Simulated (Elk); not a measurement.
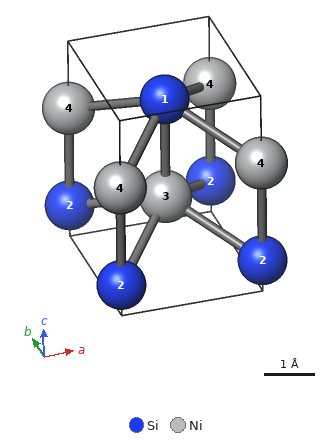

Fig. 1: The structure (ball-and-stick view of the cell of the calculation, seen at an oblique angle; atoms are numbered from 1 in the order of the input). Near neighbours in the crystal (not all of them lie inside the picture): Si has 6 Ni at 2.34 to 2.41 Å; Ni has 6 Si at 2.34 to 2.41 Å.

**Run report: NiSi, single-point calculation (part 1 of 2)**

- system: NiSi (4 atoms in the cell)
- method: DFT, PBE, all-electron APW+lo, Dirac cores, scalar-relativistic bands (Elk 11.2.3 (patched build))

The structure derives from an entry of the Crystallography Open Database. The run did not end well. It belongs to a series of runs on one base structure; here: equal xy, yz and zx shear strains of -1 %.

## INFO.OUT (set-up, first and last loops)
```
┌─────────────────────────┐
│ Elk code version 11.2.3 │
└─────────────────────────┘

All units are atomic (Hartree, Bohr, etc.)

┌─────────────────────────────────────────────────┐
│ Ground-state run starting from atomic densities │
└─────────────────────────────────────────────────┘

Lattice vectors :
   5.719482883     -0.2859741442E-01 -0.2859741442E-01
 -0.3093009234E-01   6.186018469     -0.3093009234E-01
 -0.4438739900E-01 -0.4438739900E-01   8.877479799

Reciprocal lattice vectors :
   1.098613492      0.5520670812E-02  0.5520670813E-02
  0.5104314250E-02   1.015758536      0.5104314250E-02
  0.3556795727E-02  0.3556795726E-02  0.7078023497

Unit cell volume      :    314.0689393
Brillouin zone volume :   0.7897954316

Muffin-tin inner radius fraction :   0.1000000000E-01

Nuclei treated as point charges

Species : 1 (Si)
 parameters loaded from : Si.in
 name : silicon
 nuclear charge    :   -14.00000000
 electronic charge :    14.00000000
 atomic mass :    51196.73458
 muffin-tin radius :    1.940000000
 number of radial points in muffin-tin :    797
 inner part over the whole radius :   0.9244296313E-02
 number on inner part of muffin-tin    :    561
 approximate nuclear radius :   0.5963282101E-04
 number of mesh points to nuclear radius :    273
 atomic positions (lattice), magnetic fields (Cartesian) :
  1 :   0.25000000  0.25000000  0.34230000    0.00000000  0.00000000  0.00000000
  2 :  -0.25000000 -0.25000000 -0.34230000    0.00000000  0.00000000  0.00000000

Species : 2 (Ni)
 parameters loaded from : Ni.in
 name : nickel
 nuclear charge    :   -28.00000000
 electronic charge :    28.00000000
 atomic mass :    106991.5231
 muffin-tin radius :    2.120000000
 number of radial points in muffin-tin :    997
 inner part over the whole radius :   0.9767494004E-02
 number on inner part of muffin-tin    :    713
 approximate nuclear radius :   0.7325707712E-04
 number of mesh points to nuclear radius :    367
 atomic positions (lattice), magnetic fields (Cartesian) :
  1 :   0.25000000  0.25000000 -0.15578000    0.00000000  0.00000000 -0.50000000
  2 :  -0.25000000 -0.25000000  0.15578000    0.00000000  0.00000000 -0.50000000

Total number of atoms per unit cell :    4
Total muffin-tin volume :    140.9905900
 ratio of muffin-tin to unit cell volume :   0.4489160576

Spin treatment :
 spin-polarised
 global magnetic field (Cartesian) :    0.000000000       0.000000000       0.000000000
 collinear magnetisation in z-direction

Number of Bravais lattice symmetries :    2
Number of crystal symmetries         :    2
Crystal has inversion symmetry
Real symmetric eigensolver will be used

k-point grid :     10     9     6
k-point offset :    0.000000000       0.000000000       0.000000000
k-point set is reduced with full crystal symmetry group
Total number of k-points :      272

Muffin-tin radius times maximum |G+k| :    8.000000000
 using average radius
Maximum |G+k| for APW functions       :    3.940886700
Maximum (1/2)|G+k|²                   :    7.765293989
Maximum |G| for potential and density :    16.00000000
Constant for pseudocharge density :    8
 order of it for each species :   15  15
 order of it for pair densities of each species (exact exchange by exxq0 0: 16) :   12  14
Radial integration step length :    4

G-vector grid sizes :     30    32    48
Number of G-vectors :    21755

Maximum angular momentum used for
 APW functions            :   10
 outer part of muffin-tin :    7
 inner part of muffin-tin :    3

Total nuclear charge    :   -84.00000000
Total core charge       :    44.00000000
Total valence charge    :    40.00000000
Total excess charge     :    0.000000000
Total electronic charge :    84.00000000

Effective Wigner radius, rₛ :   0.9628360979

Number of empty states         :     32
Total number of valence states :    106
Total number of core states    :     44

Third-order local-orbitals added for an l without core states : T
Total number of local-orbitals :     72

Exchange-correlation functional :     20     0     0
 Perdew-Burke-Ernzerhof, Phys. Rev. Lett. 77, 3865 (1996)
 gradient requirement :    1
 generalised gradient approximation (GGA)

Smearing type :    3
 Fermi-Dirac
Smearing width :   0.2000000000E-02
Effective electronic temperature (K) :    631.5500496

Mixing type :    3
 Broyden mixing, J. Phys. A: Math. Gen. 17, L317 (1984)

Kohn-Sham potential initialised from atomic data

┌──────────────────────────────┐
│ Self-consistent loop started │
└──────────────────────────────┘

┌─────────────────┐
│ Loop number : 1 │
└─────────────────┘

Energies :
 Fermi                       :     0.28597202914764
 sum of occupied eigenvalues :     -2063.1145719237
 electron kinetic            :      3674.3550924463
 core electron kinetic       :      3343.9875147308
 Coulomb                     :     -7127.4091398723
 Coulomb potential           :     -5503.2817207743
 nuclear-nuclear             :     -622.57517403549
 electron-nuclear            :     -7525.0756763090
 Hartree                     :      1020.2417104722
 Madelung                    :     -4375.7682794852
 xc potential                :     -234.09868473538
 xc effective B-field        :    -0.23899334185007E-01
 external B-field            :      0.0000000000000
 exchange                    :     -165.63051032524
 correlation                 :     -3.8409795666845
 electron entropic           :    -0.48057390342444E-03
 total energy                :     -3622.5260178918
 (external B-field energy excluded from total)

Density of states at Fermi energy :    36.13084469
 (states/Hartree/unit cell)

Estimated indirect band gap :   0.1966350741E-03
 from k-point 69 to k-point 125
Estimated direct band gap   :   0.2609285730E-02
 at k-point 257

Charges :
 core                        :    44.00000000
 valence                     :    40.00000000
 interstitial                :    7.054514812
 muffin-tins (core leakage)
  species : 1 (Si)
   atom 1                    :    11.50734660     (  0.5245677143E-02)
   atom 2                    :    11.50734660     (  0.5245677143E-02)
  species : 2 (Ni)
   atom 1                    :    26.96539599     (  0.1234032851E-02)
   atom 2                    :    26.96539599     (  0.1234032851E-02)
 total in muffin-tins        :    76.94548519
 total calculated charge     :    83.98691036
 total charge                :    84.00000000
 error                       :   0.1308963706E-01

Moments :
 interstitial                :  -0.3389204904
 muffin-tins
  species : 1 (Si)
   atom 1                    :  -0.6624632900E-01
   atom 2                    :  -0.6624632900E-01
  species : 2 (Ni)
   atom 1                    :   0.6401502491
   atom 2                    :   0.6401502491
 total in muffin-tins        :    1.147807840
 total moment                :   0.8088873497

┌─────────────────┐
│ Loop number : 2 │
└─────────────────┘

Energies :
 Fermi                       :     0.28737227209255
 sum of occupied eigenvalues :     -2062.9815757066
 electron kinetic            :      3675.7934443789
 core electron kinetic       :      3345.0281960240
 Coulomb                     :     -7127.1721409331
 Coulomb potential           :     -5503.5337570521
 nuclear-nuclear             :     -622.57517403549
 electron-nuclear            :     -7524.3467939866
 Hartree                     :      1019.7498270890
 Madelung                    :     -4375.4052624071
 xc potential                :     -235.17570466582
 xc effective B-field        :    -0.23932512660849E-01
 external B-field            :      0.0000000000000
 exchange                    :     -165.60543230996
 correlation                 :     -3.8408212718468
 electron entropic           :    -0.48761434432446E-03
 total energy                :     -3620.8254377504
 (external B-field energy excluded from total)

Density of states at Fermi energy :    36.69213058
 (states/Hartree/unit cell)

Estimated indirect band gap :   0.2040643745E-03
 from k-point 69 to k-point 125
Estimated direct band gap   :   0.2774624518E-02
 at k-point 257

Charges :
 core                        :    44.00000000
 valence                     :    40.00000000
 interstitial                :    7.066720586
 muffin-tins (core leakage)
  species : 1 (Si)
   atom 1                    :    11.51155031     (  0.5241711301E-02)
   atom 2                    :    11.51155031     (  0.5241711301E-02)
  species : 2 (Ni)
   atom 1                    :    26.95508939     (  0.1235261223E-02)
   atom 2                    :    26.95508939     (  0.1235261223E-02)
 total in muffin-tins        :    76.93327941
 total calculated charge     :    83.98691677
 total charge                :    84.00000000
 error                       :   0.1308322511E-01

Moments :
 interstitial                :  -0.3390666384
 muffin-tins
  species : 1 (Si)
   atom 1                    :  -0.6651316222E-01
   atom 2                    :  -0.6651316222E-01
  species : 2 (Ni)
   atom 1                    :   0.6410862293
   atom 2                    :   0.6410862293
 total in muffin-tins        :    1.149146134
 total moment                :   0.8100794957

RMS change in Kohn-Sham potential (target) :    2.606286986     (  0.1000000000E-05)
Absolute change in total energy (target)   :    1.700580141     (  0.1000000000E-04)

[... loops left out ...]

┌──────────────────┐
│ Loop number : 16 │
└──────────────────┘

Energies :
 Fermi                       :     0.39804715958995
 sum of occupied eigenvalues :     -2054.6154602426
 electron kinetic            :      3671.9196570956
 core electron kinetic       :      3344.0349999790
 Coulomb                     :     -7124.5882546197
 Coulomb potential           :     -5507.1155138448
 nuclear-nuclear             :     -622.57517403549
 electron-nuclear            :     -7515.4949644334
 Hartree                     :      1013.4818838492
 Madelung                    :     -4371.0304976973
 xc potential                :     -219.41960349312
 xc effective B-field        :    -0.42759724847219E-09
 external B-field            :      0.0000000000000
 exchange                    :     -165.29642591363
 correlation                 :     -3.8387681300942
 electron entropic           :    -0.42326396677750E-03
 total energy                :     -3621.8042148318
 (external B-field energy excluded from total)

Density of states at Fermi energy :    32.17343096
 (states/Hartree/unit cell)

Estimated indirect band gap :   0.4582377436E-03
 from k-point 234 to k-point 125
Estimated direct band gap   :   0.9644841481E-03
 at k-point 250

Charges :
 core                        :    44.00000000
 valence                     :    40.00000000
 interstitial                :    7.191809889
 muffin-tins (core leakage)
  species : 1 (Si)
   atom 1                    :    11.61062427     (  0.4988976080E-02)
   atom 2                    :    11.61062427     (  0.4988976080E-02)
  species : 2 (Ni)
   atom 1                    :    26.79347078     (  0.1236912611E-02)
   atom 2                    :    26.79347078     (  0.1236912611E-02)
 total in muffin-tins        :    76.80819011
 total calculated charge     :    83.98749567
 total charge                :    84.00000000
 error                       :   0.1250432667E-01

Moments :
 interstitial                :   0.4601258430E-04
 muffin-tins
  species : 1 (Si)
   atom 1                    :   0.2854312242E-05
   atom 2                    :   0.2854312242E-05
  species : 2 (Ni)
   atom 1                    :  -0.6520498492E-04
   atom 2                    :  -0.6520498492E-04
 total in muffin-tins        :  -0.1247013454E-03
 total moment                :  -0.7868876107E-04

RMS change in Kohn-Sham potential (target) :   0.2280118425E-05 (  0.1000000000E-05)
Absolute change in total energy (target)   :   0.1761951034E-04 (  0.1000000000E-04)

┌──────────────────┐
│ Loop number : 17 │
└──────────────────┘
```

## File EVALCORE.OUT
```
Species :    1 (Si), atom :    1
 n =  1, l =  0, k =  1 :   -65.05551864
 n =  2, l =  0, k =  1 :   -4.557141613
 n =  2, l =  1, k =  1 :   -2.957758009
 n =  2, l =  1, k =  2 :   -2.933992564

Species :    1 (Si), atom :    2
 n =  1, l =  0, k =  1 :   -65.05551864
 n =  2, l =  0, k =  1 :   -4.557141613
 n =  2, l =  1, k =  1 :   -2.957758009
 n =  2, l =  1, k =  2 :   -2.933992564

Species :    2 (Ni), atom :    1
 n =  1, l =  0, k =  1 :   -301.0699113
 n =  2, l =  0, k =  1 :   -35.41165472
 n =  2, l =  1, k =  1 :   -30.80397398
 n =  2, l =  1, k =  2 :   -30.16137910
 n =  3, l =  0, k =  1 :   -3.422149402

Species :    2 (Ni), atom :    2
 n =  1, l =  0, k =  1 :   -301.0699113
 n =  2, l =  0, k =  1 :   -35.41165472
 n =  2, l =  1, k =  1 :   -30.80397398
 n =  2, l =  1, k =  2 :   -30.16137910
 n =  3, l =  0, k =  1 :   -3.422149402
```

Cost: the Elk run behind this (4 atoms in its input) was stopped at its time limit after 17 min of wall time on one thread of Intel Xeon Platinum 8488C (Sapphire Rapids). The command was `OMP_NUM_THREADS=1 elk`. The host was shared, so the time is rough.
